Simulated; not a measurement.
System: Li₃Au.

Space group Fm-3m; the calculation finds a residual pressure of about −3 GPa at this fixed cell.

```xyz
16
Lattice="6.3020 0.0000 0.0000 0.0000 6.3020 0.0000 0.0000 0.0000 6.3020" Properties=species:S:1:pos:R:3 pbc="T T T"
Li    1.5755    1.5755    1.5755
Li    4.7265    4.7265    1.5755
Li    4.7265    1.5755    4.7265
Li    1.5755    4.7265    4.7265
Li    4.7265    1.5755    1.5755
Li    1.5755    4.7265    1.5755
Li    1.5755    1.5755    4.7265
Li    4.7265    4.7265    4.7265
Li    3.1510    0.0000    0.0000
Li    0.0000    3.1510    0.0000
Li    0.0000    0.0000    3.1510
Li    3.1510    3.1510    3.1510
Au    0.0000    0.0000    0.0000
Au    3.1510    3.1510    0.0000
Au    3.1510    0.0000    3.1510
Au    0.0000    3.1510    3.1510
```

Theory: DFT LDA, scalar-relativistic, plane waves, PAW.

> How does the converged density differ from a superposition of free atoms?

Li–Li (2.73 Å): Δρ is −0.007 e/Å³ at the midpoint.
- Au–Li (2.73 Å): Δρ is +0.03 e/Å³ at the midpoint.
- Over the whole cell, outside the masked cores, the largest gain, 0.03 e/Å³, lies 1.4 Å from a lithium nucleus and 1.4 Å from a gold one, and the largest loss lies at the edge of the masked core of Au.
- The rearranged charge, half the integral of |Δρ|, is about 0.11 e an atom.
- Bader charges: Li +0.81 and Au −2.44 e. Among metals such charges hang on how the charge between the atoms is shared out.

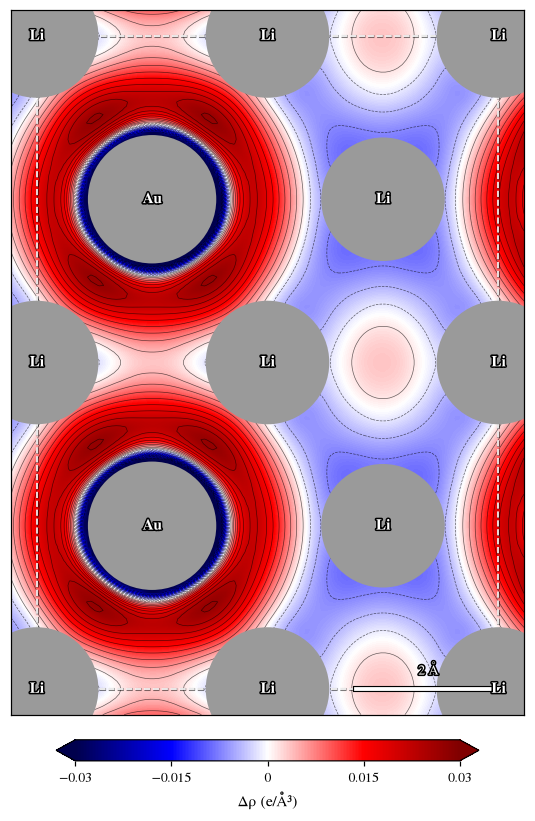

Computed deformation density: a map on the (110) plane of the conventional cell, with grey discs over the atomic cores.

Cores are masked to 0.8 Å (Li) and 0.9 Å (Au).

In a PAW calculation such maps are meaningful between the atoms, not at the nuclei.

The run took 41 s on 1 thread of Arm Neoverse N1 (shared host), peak memory 0.35 GiB.
